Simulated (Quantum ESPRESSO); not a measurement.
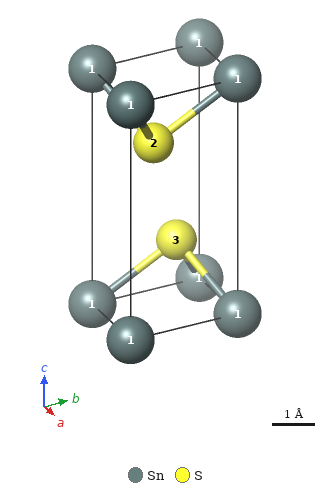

Figure 1. The structure (ball-and-stick view of the cell of the calculation, seen slightly off an axis; atoms are numbered from 1 in the order of the input). An atom can appear more than once, as a periodic image. Near neighbours in the periodic cell (some may lie outside the picture): Sn has 6 S at 2.56 Å; S has 3 Sn at 2.56 Å.

**SnS$_{2}$: band-structure run (part 1 of 2)**

The run: band-structure run of SnS$_{2}$ (3 atoms in the cell). Method and program: Kohn-Sham DFT of a periodic cell, vdW-DF-C09, PseudoDojo 0.4.1 SR PBE standard, no spin polarisation (Quantum ESPRESSO 7.5).

The structure derives from an entry of the Crystallography Open Database.

## The input
```
&CONTROL
  calculation = 'scf'
  prefix = 'pwscf'
  outdir = './tmp'
  pseudo_dir = './pseudo'
  tprnfor = .true.
  tstress = .true.
  disk_io = 'low'
/
&SYSTEM
  ibrav = 0
  celldm(1) = 8
  nat = 3
  ntyp = 2
  ecutwfc = 72
  nbnd = 20
  input_dft = 'vdw-df-c09'
  occupations = 'smearing'
  smearing = 'fd'
  degauss = 0.00367493
/
&ELECTRONS
  conv_thr = 6d-10
  electron_maxstep = 120
  mixing_beta = 0.5
/
ATOMIC_SPECIES
Sn   118.7100 Sn.upf
S     32.0600 S.upf
CELL_PARAMETERS alat
  0.8595891709391   0.0000000000000   0.0000000000000
 -0.4297945854696   0.7444260588580   0.0000000000000
  0.0000000000000   0.0000000000000   1.3861141124130
ATOMIC_POSITIONS crystal
Sn     0.0000000000    0.0000000000    0.0000000000
S      0.6666666667    0.3333333333    0.7500000000
S      0.3333333333    0.6666666667    0.2500000000
K_POINTS automatic
8 8 5 0 0 0
```

## File bands.in
```
&CONTROL
  calculation = 'bands'
  prefix = 'pwscf'
  outdir = './tmp'
  pseudo_dir = './pseudo'
  disk_io = 'low'
  verbosity = 'high'
/
&SYSTEM
  ibrav = 0
  celldm(1) = 8
  nat = 3
  ntyp = 2
  ecutwfc = 72
  nbnd = 20
  input_dft = 'vdw-df-c09'
  occupations = 'smearing'
  smearing = 'fd'
  degauss = 0.00367493
/
&ELECTRONS
  conv_thr = 1d-08
  electron_maxstep = 120
  mixing_beta = 0.5
  diago_full_acc = .true.
  startingwfc = 'random'
/
ATOMIC_SPECIES
Sn   118.7100 Sn.upf
S     32.0600 S.upf
CELL_PARAMETERS alat
  0.8595891709391   0.0000000000000   0.0000000000000
 -0.4297945854696   0.7444260588580   0.0000000000000
  0.0000000000000   0.0000000000000   1.3861141124130
ATOMIC_POSITIONS crystal
Sn     0.0000000000    0.0000000000    0.0000000000
S      0.6666666667    0.3333333333    0.7500000000
S      0.3333333333    0.6666666667    0.2500000000
K_POINTS crystal
60
 0.0000000000  0.0000000000  0.0000000000 1
 0.0714285714  0.0000000000  0.0000000000 1
 0.1428571429  0.0000000000  0.0000000000 1
 0.2142857143  0.0000000000  0.0000000000 1
 0.2857142857  0.0000000000  0.0000000000 1
 0.3571428571  0.0000000000  0.0000000000 1
 0.4285714286  0.0000000000  0.0000000000 1
 0.5000000000  0.0000000000  0.0000000000 1
 0.4583333333  0.0833333333  0.0000000000 1
 0.4166666667  0.1666666667  0.0000000000 1
 0.3750000000  0.2500000000  0.0000000000 1
 0.3333333333  0.3333333333  0.0000000000 1
 0.2962962963  0.2962962963  0.0000000000 1
 0.2592592593  0.2592592593  0.0000000000 1
 0.2222222222  0.2222222222  0.0000000000 1
 0.1851851852  0.1851851852  0.0000000000 1
 0.1481481481  0.1481481481  0.0000000000 1
 0.1111111111  0.1111111111  0.0000000000 1
 0.0740740741  0.0740740741  0.0000000000 1
 0.0370370370  0.0370370370  0.0000000000 1
 0.0000000000  0.0000000000  0.0000000000 1
 0.0000000000  0.0000000000  0.1250000000 1
 0.0000000000  0.0000000000  0.2500000000 1
 0.0000000000  0.0000000000  0.3750000000 1
 0.0000000000  0.0000000000  0.5000000000 1
 0.0625000000  0.0000000000  0.5000000000 1
 0.1250000000  0.0000000000  0.5000000000 1
 0.1875000000  0.0000000000  0.5000000000 1
 0.2500000000  0.0000000000  0.5000000000 1
 0.3125000000  0.0000000000  0.5000000000 1
 0.3750000000  0.0000000000  0.5000000000 1
 0.4375000000  0.0000000000  0.5000000000 1
 0.5000000000  0.0000000000  0.5000000000 1
 0.4666666667  0.0666666667  0.5000000000 1
 0.4333333333  0.1333333333  0.5000000000 1
 0.4000000000  0.2000000000  0.5000000000 1
 0.3666666667  0.2666666667  0.5000000000 1
 0.3333333333  0.3333333333  0.5000000000 1
 0.3030303030  0.3030303030  0.5000000000 1
 0.2727272727  0.2727272727  0.5000000000 1
 0.2424242424  0.2424242424  0.5000000000 1
 0.2121212121  0.2121212121  0.5000000000 1
 0.1818181818  0.1818181818  0.5000000000 1
 0.1515151515  0.1515151515  0.5000000000 1
 0.1212121212  0.1212121212  0.5000000000 1
 0.0909090909  0.0909090909  0.5000000000 1
 0.0606060606  0.0606060606  0.5000000000 1
 0.0303030303  0.0303030303  0.5000000000 1
 0.0000000000  0.0000000000  0.5000000000 1
 0.5000000000  0.0000000000  0.5000000000 1
 0.5000000000  0.0000000000  0.4000000000 1
 0.5000000000  0.0000000000  0.3000000000 1
 0.5000000000  0.0000000000  0.2000000000 1
 0.5000000000  0.0000000000  0.1000000000 1
 0.5000000000  0.0000000000  0.0000000000 1
 0.3333333333  0.3333333333  0.0000000000 1
 0.3333333333  0.3333333333  0.1250000000 1
 0.3333333333  0.3333333333  0.2500000000 1
 0.3333333333  0.3333333333  0.3750000000 1
 0.3333333333  0.3333333333  0.5000000000 1
```

Hardware: 1 thread of Arm Neoverse V1, 24 GiB of memory available, shared host.

Launched with:
```bash
OMP_NUM_THREADS=1 pw.x -in pw.in > pw.out
OMP_NUM_THREADS=1 pw.x -in bands.in > bands.out
```

## Log
```
This program is part of the open-source Quantum ESPRESSO suite
     for quantum simulation of materials; please cite
         "P. Giannozzi et al., J. Phys.:Condens. Matter 21 395502 (2009);
         "P. Giannozzi et al., J. Phys.:Condens. Matter 29 465901 (2017);
         "P. Giannozzi et al., J. Chem. Phys. 152 154105 (2020);
          URL
     in publications or presentations arising from this work. More details at

     IMPORTANT: XC functional enforced from input :
     Exchange-correlation= VDW-DF-C09
                           (   1   4  16   0   1   0   0)
     Any further DFT definition will be discarded
     Please, verify this is what you really want

     Message from routine setup:
     using ibrav=0 with symmetry is DISCOURAGED, use correct ibrav instead

     G-vector sticks info
     --------------------
     sticks:   dense  smooth     PW     G-vecs:    dense   smooth      PW
     Sum         931     931    265                37493    37493    5769

     Using Slab Decomposition

     bravais-lattice index     =            0
     lattice parameter (alat)  =       8.0000  a.u.
     unit-cell volume          =     454.1313 (a.u.)^3
     number of atoms/cell      =            3
     number of atomic types    =            2
     number of electrons       =        26.00
     number of Kohn-Sham states=           20
     kinetic-energy cutoff     =      72.0000  Ry
     charge density cutoff     =     288.0000  Ry
     scf convergence threshold =      6.0E-10
     mixing beta               =       0.5000
     number of iterations used =            8  plain     mixing
     Exchange-correlation= VDW-DF-C09
                           (   1   4  16   0   1   0   0)

     celldm(1)=   8.000000  celldm(2)=   0.000000  celldm(3)=   0.000000
     celldm(4)=   0.000000  celldm(5)=   0.000000  celldm(6)=   0.000000

     crystal axes: (cart. coord. in units of alat)
               a(1) = (   0.859589   0.000000   0.000000 )
               a(2) = (  -0.429795   0.744426   0.000000 )
               a(3) = (   0.000000   0.000000   1.386114 )

     reciprocal axes: (cart. coord. in units 2 pi/alat)
               b(1) = (  1.163346  0.671658 -0.000000 )
               b(2) = (  0.000000  1.343317  0.000000 )
               b(3) = (  0.000000 -0.000000  0.721441 )

     PseudoPot. # 1 for Sn read from file:
     Sn.upf
     Pseudo is Norm-conserving + core correction, Zval = 14.0
     Generated using ONCVPSP code by D. R. Hamann
     Using radial grid of 1628 points,  6 beta functions with:
                l(1) =   0
                l(2) =   0
                l(3) =   1
                l(4) =   1
                l(5) =   2
                l(6) =   2

     PseudoPot. # 2 for S  read from file:
     S.upf
     Pseudo is Norm-conserving + core correction, Zval =  6.0
     Generated using ONCVPSP code by D. R. Hamann
     Using radial grid of 1146 points,  6 beta functions with:
                l(1) =   0
                l(2) =   0
                l(3) =   1
                l(4) =   1
                l(5) =   2
                l(6) =   2

     atomic species   valence    mass     pseudopotential
     Sn               14.00   118.71000     Sn( 1.00)
     S                 6.00    32.06000     S ( 1.00)

     12 Sym. Ops., with inversion, found

   Cartesian axes

     site n.     atom                  positions (alat units)
         1        Sn     tau(   1) = (   0.0000000   0.0000000   0.0000000  )
         2        S      tau(   2) = (   0.4297946   0.2481420   1.0395856  )
         3        S      tau(   3) = (  -0.0000000   0.4962840   0.3465285  )

     number of k points=    40  Fermi-Dirac smearing, width (Ry)=  0.0037
                       cart. coord. in units 2pi/alat
        k(    1) = (   0.0000000   0.0000000   0.0000000), wk =   0.0062500
        k(    2) = (   0.0000000   0.0000000   0.1442883), wk =   0.0125000
        k(    3) = (   0.0000000   0.0000000   0.2885765), wk =   0.0125000
        k(    4) = (   0.0000000   0.1679146   0.0000000), wk =   0.0375000
        k(    5) = (   0.0000000   0.1679146   0.1442883), wk =   0.0375000
        k(    6) = (   0.0000000   0.1679146   0.2885765), wk =   0.0375000
        k(    7) = (   0.0000000   0.3358292   0.0000000), wk =   0.0375000
        k(    8) = (   0.0000000   0.3358292   0.1442883), wk =   0.0375000
        k(    9) = (   0.0000000   0.3358292   0.2885765), wk =   0.0375000
        k(   10) = (   0.0000000   0.5037438   0.0000000), wk =   0.0375000
        k(   11) = (   0.0000000   0.5037438   0.1442883), wk =   0.0375000
        k(   12) = (   0.0000000   0.5037438   0.2885765), wk =   0.0375000
        k(   13) = (   0.0000000  -0.6716584   0.0000000), wk =   0.0187500
        k(   14) = (   0.0000000  -0.6716584   0.1442883), wk =   0.0375000
        k(   15) = (   0.0000000  -0.6716584   0.2885765), wk =   0.0375000
        k(   16) = (   0.1454183   0.2518719   0.0000000), wk =   0.0375000
        k(   17) = (   0.1454183   0.2518719   0.1442883), wk =   0.0750000
        k(   18) = (   0.1454183   0.2518719   0.2885765), wk =   0.0750000
        k(   19) = (   0.1454183   0.4197865   0.0000000), wk =   0.0750000
        k(   20) = (   0.1454183   0.4197865   0.1442883), wk =   0.0750000
        k(   21) = (   0.1454183   0.4197865   0.2885765), wk =   0.0750000
        k(   22) = (   0.1454183   0.5877011   0.0000000), wk =   0.0750000
        k(   23) = (   0.1454183   0.5877011   0.1442883), wk =   0.0750000
        k(   24) = (   0.1454183   0.5877011   0.2885765), wk =   0.0750000
        k(   25) = (   0.2908366   0.5037438   0.0000000), wk =   0.0375000
        k(   26) = (   0.2908366   0.5037438   0.1442883), wk =   0.0750000
        k(   27) = (   0.2908366   0.5037438   0.2885765), wk =   0.0750000
        k(   28) = (   0.2908366   0.6716584   0.0000000), wk =   0.0375000
        k(   29) = (   0.2908366   0.6716584   0.1442883), wk =   0.0750000
        k(   30) = (   0.2908366   0.6716584   0.2885765), wk =   0.0750000
        k(   31) = (   0.0000000   0.1679146  -0.1442883), wk =   0.0375000
        k(   32) = (   0.0000000   0.1679146  -0.2885765), wk =   0.0375000
        k(   33) = (   0.0000000   0.3358292  -0.1442883), wk =   0.0375000
        k(   34) = (   0.0000000   0.3358292  -0.2885765), wk =   0.0375000
        k(   35) = (   0.0000000   0.5037438  -0.1442883), wk =   0.0375000
        k(   36) = (   0.0000000   0.5037438  -0.2885765), wk =   0.0375000
        k(   37) = (  -0.1454183   0.4197865  -0.1442883), wk =   0.0750000
        k(   38) = (  -0.1454183   0.4197865  -0.2885765), wk =   0.0750000
        k(   39) = (  -0.1454183   0.5877011  -0.1442883), wk =   0.0750000
        k(   40) = (  -0.1454183   0.5877011  -0.2885765), wk =   0.0750000

     Dense  grid:    37493 G-vectors     FFT dimensions: (  40,  40,  60)

     Initial potential from superposition of free atoms

     starting charge      25.9984, renormalised to      26.0000

     %%%%%%%%%%%%%%%%%%%%%%%%%%%%%%%%%%%%%%%%%%%%%%%%%%%%%%%%%%%%%%%%%%%%%%%%
     %                                                                      %
     % You are using vdW-DF, which was implemented by the Thonhauser group. %
     % Please cite the following two papers that made this development      %
     % possible and the two reviews that describe the various versions:     %
     %                                                                      %
     %   T. Thonhauser et al., PRL 115, 136402 (2015).                      %
     %   T. Thonhauser et al., PRB 76, 125112 (2007).                       %
     %   K. Berland et al., Rep. Prog. Phys. 78, 066501 (2015).             %
     %   D.C. Langreth et al., J. Phys.: Condens. Matter 21, 084203 (2009). %
     %                                                                      %
     % If you are calculating stress with vdW-DF, please also cite:         %
     %                                                                      %
     %   R. Sabatini et al., J. Phys.: Condens. Matter 24, 424209 (2012).   %
     %                                                                      %
     %%%%%%%%%%%%%%%%%%%%%%%%%%%%%%%%%%%%%%%%%%%%%%%%%%%%%%%%%%%%%%%%%%%%%%%%

     %%%%%%%%%%%%%%%%%%%%%%%%%%%%%%%%%%%%%%%%%%%%%%%%%%%%%%%%%%%%%%%%%%%%%%%%
     %                                                                      %
     %  vdW-DF NEWS:                                                        %
     %                                                                      %
     %  * vdW-DF3 is now available. DOI: 10.1021/acs.jctc.0c00471           %
     %    use with input_dft = 'vdW-DF3-opt1' or 'vdW-DF3-opt2'             %
     %                                                                      %
     %  * Unscreened and range-separated hybrid vdW-DF-cx functionals       %
     %    DOI: 10.1063/1.4986522 and 10.1088/1361-648X/ac2ad2               %
     %    use with input_dft = 'vdW-DF-cx0'    and 'vdW-DF-ahcx'            %
     %  * Unscreened and range-separated hybrid vdW-DF2-b86r functionals    %
     %    DOI: 10.1063/1.4986522 and DOI: 10.1103/PhysRevX.12.041003        %
     %    use with input_dft = 'vdW-DF2-br0' and 'vdW-DF2-ahbr'             %
     %                                                                      %
     %%%%%%%%%%%%%%%%%%%%%%%%%%%%%%%%%%%%%%%%%%%%%%%%%%%%%%%%%%%%%%%%%%%%%%%%

     Starting wfcs are   17 randomized atomic wfcs +    3 random wfcs

     Self-consistent Calculation

     iteration #  1     ecut=    72.00 Ry     beta= 0.50
     Davidson diagonalization with overlap
     ethr =  1.00E-02,  avg # of iterations =  5.4

     Threshold (ethr) on eigenvalues was too large:
     Diagonalizing with lowered threshold

     Davidson diagonalization with overlap
     ethr =  4.32E-04,  avg # of iterations =  3.1

     total energy              =    -201.53494668 Ry
     estimated scf accuracy    <       0.11146752 Ry

     iteration #  2     ecut=    72.00 Ry     beta= 0.50
     Davidson diagonalization with overlap
     ethr =  4.29E-04,  avg # of iterations =  2.1

     total energy              =    -201.55692200 Ry
     estimated scf accuracy    <       0.02050564 Ry

     iteration #  3     ecut=    72.00 Ry     beta= 0.50
     Davidson diagonalization with overlap
     ethr =  7.89E-05,  avg # of iterations =  4.0

     total energy              =    -201.56152855 Ry
     estimated scf accuracy    <       0.00307418 Ry

     iteration #  4     ecut=    72.00 Ry     beta= 0.50
     Davidson diagonalization with overlap
     ethr =  1.18E-05,  avg # of iterations =  4.7

     total energy              =    -201.56189695 Ry
     estimated scf accuracy    <       0.00035038 Ry

     iteration #  5     ecut=    72.00 Ry     beta= 0.50
     Davidson diagonalization with overlap
     ethr =  1.35E-06,  avg # of iterations =  4.3

     total energy              =    -201.56191054 Ry
     estimated scf accuracy    <       0.00000685 Ry

     iteration #  6     ecut=    72.00 Ry     beta= 0.50
     Davidson diagonalization with overlap
     ethr =  2.63E-08,  avg # of iterations =  3.0
```

Cost: the vdW-DF-C09 band structure behind this (3 atoms in its input) needed 4.5 min (wall time) on one thread of Arm Neoverse V1. The machine was shared with other jobs, which can slow a run.
